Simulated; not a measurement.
## Electronic structure of TiO in real space

The calculation's input:

```
crystal:
  lattice:
    - [4.989087772, 0.0, 0.0]
    - [-2.494543886, 4.3206767523, 0.0]
    - [0.0, 0.0, 2.87331344]
  atoms:
    - { symbol: Ti, position: [0.0, 0.0, 0.0] }
    - { symbol: Ti, position: [0.3333333333, 0.6666666667, 0.5] }
    - { symbol: Ti, position: [0.6666666667, 0.3333333333, 0.5] }
    - { symbol: O, position: [0.0, 0.39444076, 0.0] }
    - { symbol: O, position: [0.39444076, 0.0, 0.0] }
    - { symbol: O, position: [0.60555924, 0.60555924, 0.0] }
hamiltonian:
  xc: pbesol
  pseudopotentials: { kind: paw }
kpoints:
  mp_grid: { grid: [6, 6, 9] }
  band_path:
    path:
      - [[0.0, 0.0, 0.0], [0.5, 0.0, 0.0], [0.3333333333, 0.3333333333, 0.0], [0.0, 0.0, 0.0], [0.0, 0.0, 0.5], [0.5, 0.0, 0.5], [0.3333333333, 0.3333333333, 0.5], [0.0, 0.0, 0.5]]
      - [[0.5, 0.0, 0.5], [0.5, 0.0, 0.0]]
      - [[0.3333333333, 0.3333333333, 0.0], [0.3333333333, 0.3333333333, 0.5]]
    npoints: 14
scf:
  occupations: { method: fermi_dirac, width: 0.05 }
  n_extra_bands: 15
output:
  forces: true
  stress: true
  eigenvalues: true
  fatbands: true
  write_density: true
  write_potential: true
  elf: true
  volumetric_format: npy
```

Command:

```sh
dft run input.yaml --threads 2 --pin off --max-ram 5632MiB --backend cpu --events-out ev --progress --plain --runs-dir out
```

Below, planes, directions and counts refer to the conventional cell (a = 4.99 Å, b = 4.99 Å, c = 2.87 Å, α = 90.00°, β = 90.00°, γ = 120.00°).

Space group P-62m; a cell that goes back to a database of computed crystals (as listed there, or changed since), not necessarily the ambient phase; computed pressure about −6 GPa in this cell.

These are results of Kohn-Sham DFT of a periodic cell, PBEsol, built-in PAW, not measurements.

The density is the valence pseudo-density of a PAW calculation; it isn't the true density close to the nuclei.

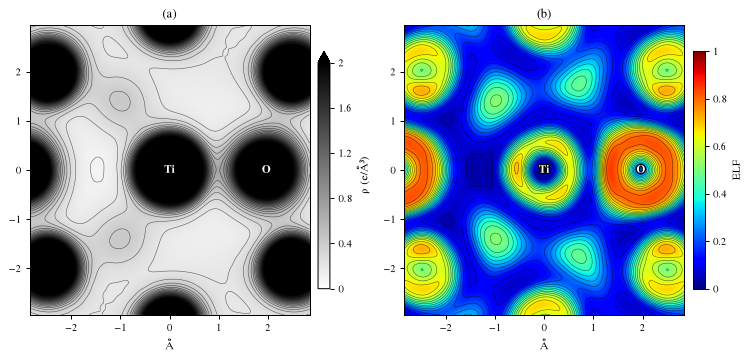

Figure 1. (a) valence charge density (pseudo); (b) ELF on the (101) plane of the conventional cell.

### What do the fields say about this system?

- Atoms in the plane: Ti and O.
- Atoms just off the plane (Ti, 0.4 Å away and O, 0.9 Å away) can leave unmarked features too.
- Ti–O (1.97 Å): the density is about 0.69 e/Å³ at the midpoint; the ELF peaks at about 0.85 in the valence shell of O, 0.6 Å from its nucleus, and is about 0.20 at the midpoint: no shared electron pair shows on this line.
- Between the atoms the lowest density in this plane is 0.09 e/Å³.
- The features right at Ti lie inside the PAW spheres, where the map follows smoothed inner orbitals and isn't to be read closely.

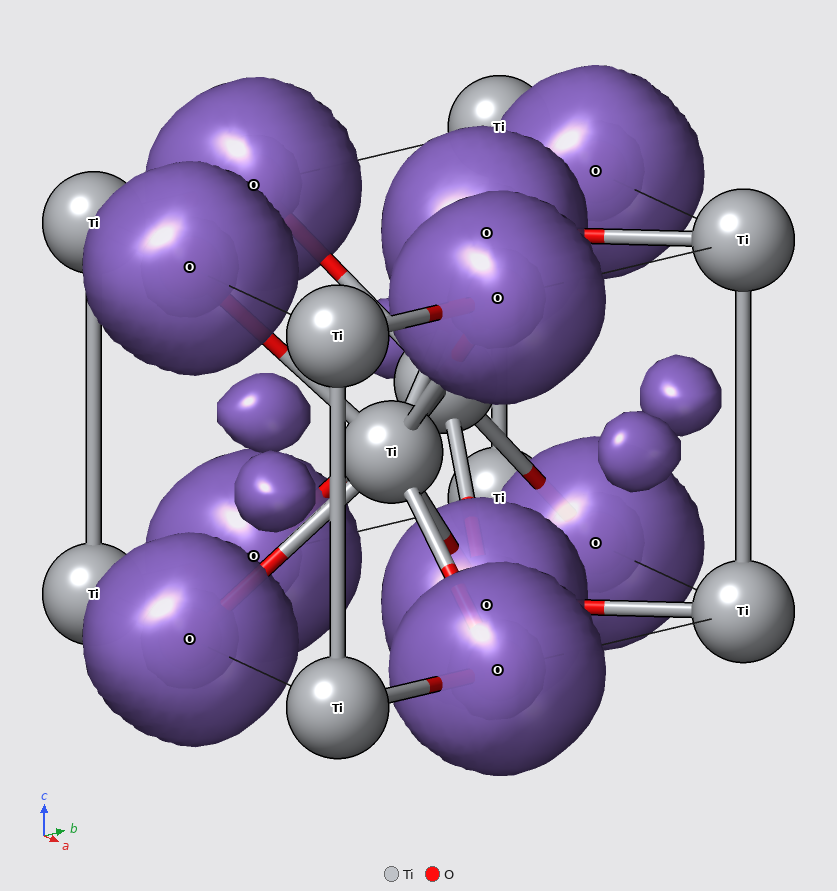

Figure 2. Isosurface of the ELF at 0.7 (purple), seen slightly off an axis. Only the valence region is drawn (cores and ρ < 0.01 e/Å³ removed). Sticks mark near contacts.

### What do the ELF domains correspond to?

The surface consists of three regions wrapped around O (the valence shell of each) and three pockets between the atoms, centred on no nucleus (multi-centre or interstitial), counted in one cell of 6 atoms. Any copies at cell faces, edges or corners count once. Along the contacts the grid gives the following. Ti–Ti (2.87 Å): the ELF is about 0.35 at the midpoint.

### Does the calculation give a band gap?

It has no gap at the Fermi level in this calculation; for some compounds with open d or f shells that is a failure of the functional, or of the magnetic order tried, and not a property.

Timing: the PBEsol band structure behind this (6 atoms in its input) took 15 s (wall time) on 2 threads of Arm Neoverse V2, with a peak memory of 0.45 GiB. The host was shared, so the time is rough. The program was a development build.
